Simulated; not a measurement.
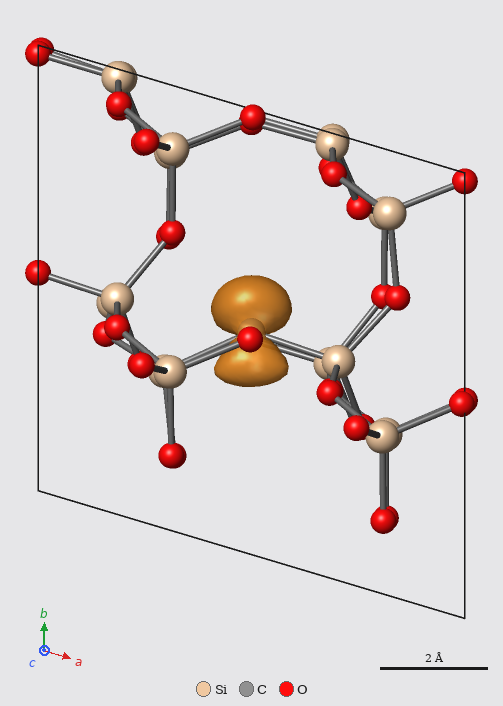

Figure. C on an oxygen site in SiO2 (48-site supercell, relaxed). Density of the Kohn–Sham states between +0.99 and +1.07 eV from the Fermi level (set midway between the highest filled and lowest empty level), scaled to one electron: orange surface at 0.1 1/Å³, in the supercell (defect at the centre) seen along the c axis.

Host space group I-42d; k mesh 2×2×2, Gaussian smearing of 0.05 eV; spin-polarised. Periodic copies of the defect are only 9.5 Å apart, so its states may overlap. The defect started at one place with small seeded moments; other sites and spin states weren't tried.

These are results of an electronic-structure code, DFT PBE, scalar-relativistic, plane waves, PAW, not measurements.

Core electrons are frozen (PAW), so the fields are smoothed inside the atomic spheres.

Q: Describe this state.

A: The state is localised: over 95 % of it stands above the even share that like atoms far from the site hold, and about 80 % lies on the three atoms within 2.2 Å of the site, out of 48. The largest shares are on the C atom at the site (80 %).
- Shares are sums over atomic cells sized by the Bader volumes.
- Projected on a minimal set of atomic orbitals, a measure other than the cells, its character is C 2p (75 %) and O 2p (10 %).
- The window holds 1 spin-orbital, empty, all of one spin.
- The perfect supercell's gap on this k mesh is 6.0 eV (semilocal functionals narrow gaps, and a coarse mesh can miss the band edges).

Run times: 54 s (state densities), 8 s (perfect supercell) and 3.5 min (neutral defect), on 4 threads of Arm Neoverse V1, on a shared host.
